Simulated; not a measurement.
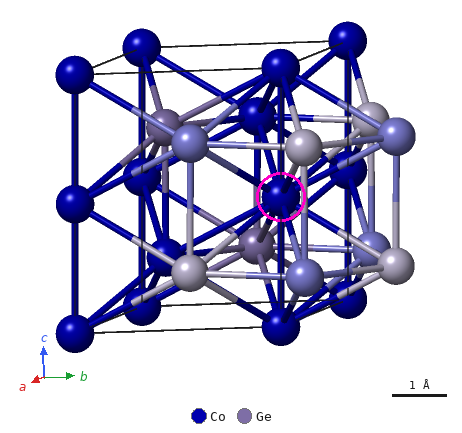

View slightly off an axis, drawn as a ball-and-stick model. Lines trace the edges of the unit cell. The neighbours of the ringed atom that lie outside the box are added in fainter colours.

Size of the cell: a = 3.93 Å, b = 3.91 Å, c = 4.90 Å, α = 89.43°, β = 89.84°, γ = 118.05°.

Contacts drawn as bonds: Co–Co up to 2.71 Å, Co–Ge up to 3.02 Å (cut-off distances).

Question: What is the formula unit?

Answer: Co$_{2}$Ge. The cell holds 4 Co, 2 Ge, counting shared atoms by their share.

Question: Identify the circled atom and its coordination.

Answer: It is a cobalt atom, bonded to eight Co and six Ge (about 2.4 to 2.6 Å to Co, 2.5 to 2.7 Å to Ge).

Question: Describe the bonded network.

Answer: The bonds build a three-dimensional framework.

Question: Which higher symmetry does the arrangement come close to?

Answer: It is a distorted form of a primitive hexagonal structure, space group P6_3/mmc (No. 194) within 0.25 Å: Ni₂In type.

The model was built from a structure listed in the Materials Project. The cell was then strained or its atoms displaced on purpose. It was run through an electronic-structure code as a DFT input.

The PBEsol single point behind this (6 atoms in its input) took 1.9 min on 2 threads of Intel Xeon Platinum 8259CL (Skylake/Cascade Lake), with a peak memory of 1.7 GiB. The command was `dft run input.yaml --threads 2 --pin off --max-ram 5120MiB --backend cpu --events-out ev --progress --plain --runs-dir out`. The host was shared with other jobs. The program was a development build.
